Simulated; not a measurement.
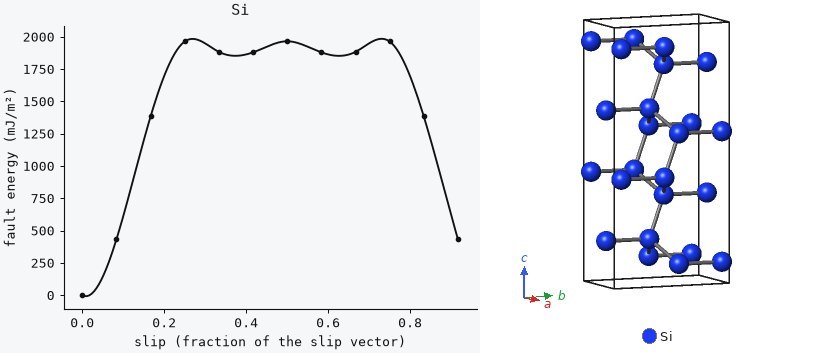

The figure shows the fault energy against slip for Si, space group P6_3/mmc (No. 194). The cell is drawn beside the plot.

Starting cell:
```
CELL_PARAMETERS angstrom
1.91595 -3.31853 0.00000
0.00000 0.00000 -6.34182
11.49573 6.63706 0.00000
ATOMIC_POSITIONS crystal
Si 0.50000 0.93691 0.83333
Si 0.00000 0.93691 0.08333
Si 0.50000 0.93691 0.33333
Si 0.00000 0.93691 0.58333
Si 0.00000 0.43691 0.91667
Si 0.50000 0.43691 0.16667
Si 0.00000 0.43691 0.41667
Si 0.50000 0.43691 0.66667
Si 0.50000 0.56309 0.83333
Si 0.00000 0.56309 0.08333
Si 0.50000 0.56309 0.33333
Si 0.00000 0.56309 0.58333
Si 0.00000 0.06309 0.91667
Si 0.50000 0.06309 0.16667
Si 0.00000 0.06309 0.41667
Si 0.50000 0.06309 0.66667
```

How it was computed, with an electronic-structure code: rigid slide of a crystal across a plane by tilting cell vector c, one fault a cell, unrelaxed, by plane-wave density functional theory with PAW datasets, free energies less that of the undisturbed cell; scalar-relativistic. Level: r2SCAN, no spin polarisation.

wave cutoff 500 eV; k mesh 7×4×2; occupations Gaussian; smearing width 0.05 eV; k shift (0, 0, 0) (mesh steps); start relaxed; height of the cut 0 (fraction of cell vector c); slip vector (1, -1) (multiples of cell vectors a and b).

The points at slip 0.5833, 0.6667, 0.75, 0.8333 and 0.9167 follow from computed ones by symmetry.

From this curve and the settings, what does the calculation give for the shear traction and gap on the k mesh at the same points?

The shear traction goes from 0.00 GPa at slip 0.0000 to −12.89 GPa at 0.9167, not monotonically, with a high of 15.30 GPa at 0.1667 and a low of −15.30 GPa at 0.8333. The gap on the k mesh is closed at 9 of the 12 points and is largest, 0.608 eV, at 0.0000.

```
slip (fraction of the slip vector)  shear traction (GPa)  gap on the k mesh (eV)
                            0.0000                  0.00                   0.608
                            0.0833                 12.89                   0.298
                            0.1667                 15.30                   0.000
                            0.2500                  2.21                   0.000
                            0.3333                 -1.86                   0.000
                            0.4167                  1.75                   0.000
                            0.5000                  0.02                   0.000
                            0.5833                 -1.75                   0.000
                            0.6667                  1.86                   0.000
                            0.7500                 -2.21                   0.000
                            0.8333                -15.30                   0.000
                            0.9167                -12.89                   0.298
```

Limits of the calculation: gap closes along the scan on a mesh chosen for the insulator; odd k mesh can miss points on the zone edge.

Timing: 7 of the runs behind this (r2SCAN single point; inputs of 16 atoms) took 9.5 to 14 s of wall time each (median 10 s), on 2 threads of AMD EPYC 9R45 (Zen 5). Launch command: `dft run input.yaml --threads 2 --pin off --max-ram 5120MiB --backend cpu --events-out ev --progress --plain --runs-dir out`. The hosts were shared with other jobs. The program was a development build.
